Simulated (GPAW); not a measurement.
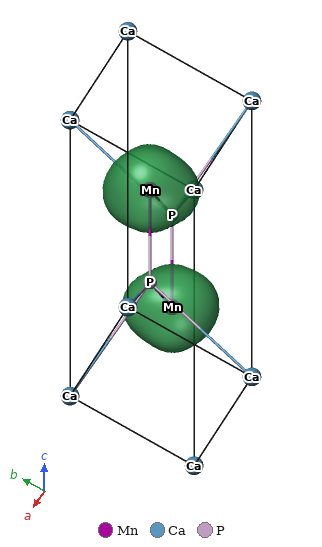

CaMn₂P₂. Isosurface of the spin density (up minus down) at +0.1 e/Å³ (green), seen at an oblique angle. Sticks mark near contacts.

Space group P-3m1; a cell that goes back to a database of computed crystals (as listed there, or changed since), not necessarily the ambient phase; not relaxed (largest force 0.3 eV/Å); computed pressure about −5 GPa in this cell; spin-polarised.

Method: Kohn-Sham DFT of a periodic cell, PBE, GPAW PAW data sets (gpaw-data 1.2.1) (GPAW).

Describe the spin distribution.

Answer. The largest spin moments sit on Mn: +2.3 μB (×2) in one cell of 5 atoms, with smaller moments on other sites: P (up to −0.08 μB): parallel moments (a ferromagnetic arrangement) in this solution. The cell of the calculation (5 atoms) carries 4.6 μB of net spin moment.

Run time: the PBE single point behind this (5 atoms in its input) took 1.7 min of wall time on one thread of Arm Neoverse V2. The host was shared with other jobs, which can slow a run.
